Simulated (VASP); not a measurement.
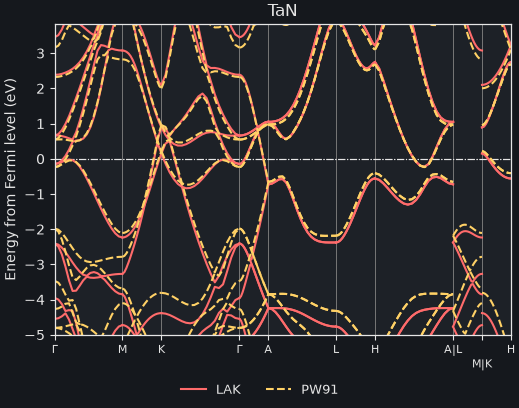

Band structures of NiAs-type TaN, space group P6_3/mmc, 4 atoms in the cell (a = 2.922 Å, c = 5.917 Å (hexagonal axes)), by two methods on the same cell. Each is counted from its own Fermi level.

**How do the methods compare?**

Both give a metal. Levels within 1 eV of the Fermi level differ by 0.08 eV on average and by 0.16 eV at most (between L and H). Filled levels 1 to 5 eV under it lie 0.35 eV higher on average in PW91 than in LAK.

Settings. LAK: VASP PAW PBE potentials, release 64 (Ta_pv, N), no spin polarisation, no spin-orbit coupling, 10×10×5 k mesh, 520 eV cutoff, Fermi-Dirac smearing of 0.05 eV (VASP). PW91: VASP PAW PBE potentials, release 64 (Ta_pv, N), no spin polarisation, no spin-orbit coupling, 10×10×5 k mesh, 520 eV cutoff, Fermi-Dirac smearing of 0.05 eV (VASP).

The PAW data sets were made with another functional. Spin-orbit coupling is left out, which matters for Ta. The usual form of TaN is the ε phase (P-62m). The cell is at 4 GPa in LAK.

Wall-clock times with 4 atoms in the input: PW91 band structure, 2 min on one MPI rank of Intel Xeon Platinum 8488C (Sapphire Rapids); LAK band structure, 6.1 min on one MPI rank of AMD EPYC 9R45 (Zen 5). The times give a sense of scale, and aren't a controlled comparison. The hosts were shared with other jobs, which can slow a run.
